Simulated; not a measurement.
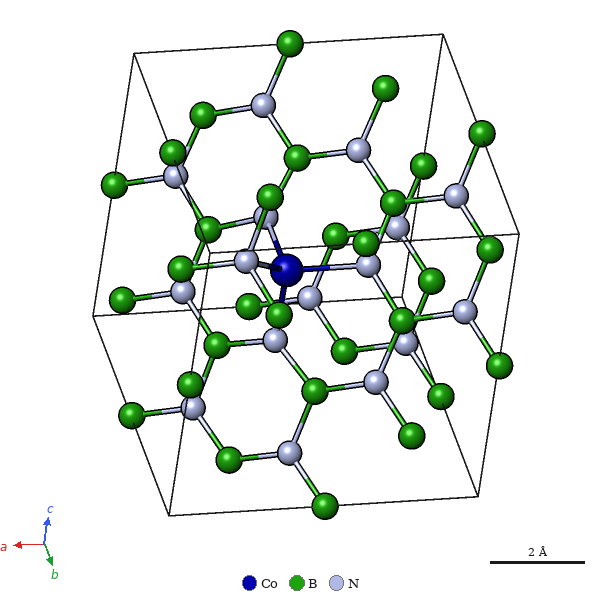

This ball-and-stick model is shown from a general direction. Thin lines show the supercell, with boundary atoms drawn in all their periodic places. The host is BN, in a cell of 32 sites, and the cell carries a charge of +1.

Question: How does this supercell depart from the perfect host?

Answer: Cobalt on a boron site (a substitutional impurity). It is bonded to four N in a distorted tetrahedral arrangement at about 1.8 to 2.1 Å.

Theory: DFT PBE+D3(BJ), scalar-relativistic, plane waves, PAW. Numerical settings: plane waves up to 420 eV, k-mesh 2×2×2, Gaussian smearing of 0.01 eV, collinear spins.

Question: Does the defect carry a magnetic moment?

Answer: Yes, a net moment of 1.0 μB per cell in this solution.

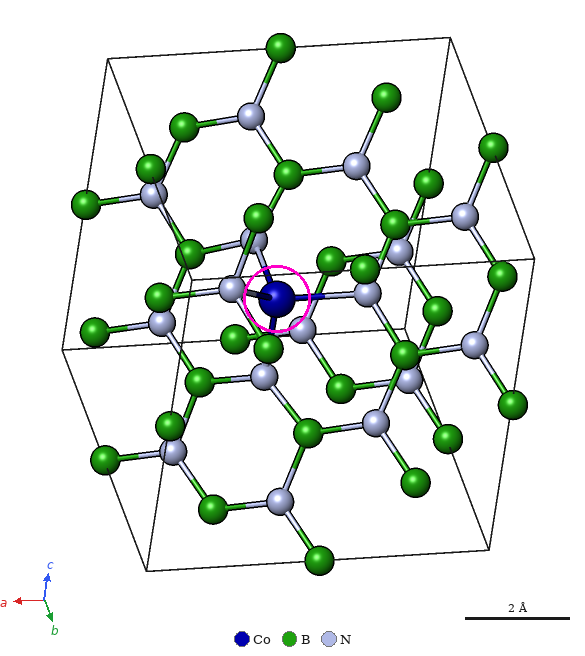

The same cell with a ring at the defect's site.

The atoms were relaxed in the host's cell with DFT PBE+D3(BJ), scalar-relativistic, plane waves, PAW.

Run time: the PBE+D3(BJ) relaxation behind this (32 atoms in its input) took 28 s on 4 threads of Arm Neoverse V2, with a peak memory of 0.95 GiB. The machine was shared with other jobs. The program was a development build.
